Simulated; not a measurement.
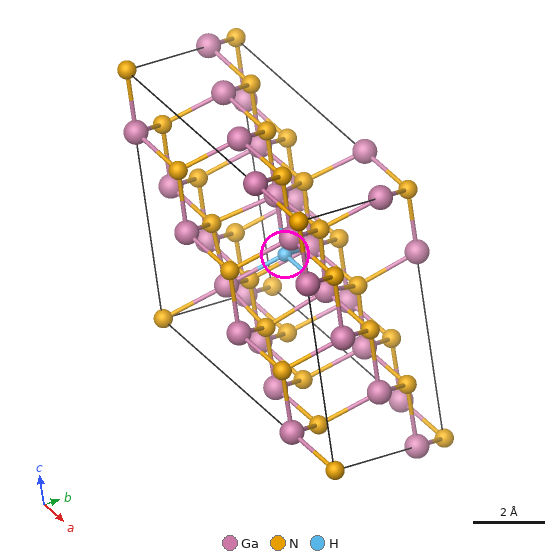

Drawn in the ball-and-stick manner and seen slightly off an axis. Atoms at the boundary of the supercell (the box) are drawn once for each face, edge or corner they touch. The host is GaN, in a cell of 32 sites, and the cell carries a charge of -1. A ring marks the defect's site.

Question: Identify the point defect.

Answer: An interstitial hydrogen atom. It is bonded to four Ga in a tetrahedral arrangement at about 1.9 Å.

The atoms were relaxed in the host's cell with DFT PBE, scalar-relativistic, plane waves, PAW.

Time and hardware: the PBE relaxation behind this (33 atoms in its input) took 44 s on 4 threads (processor not recorded). The program was a development build.
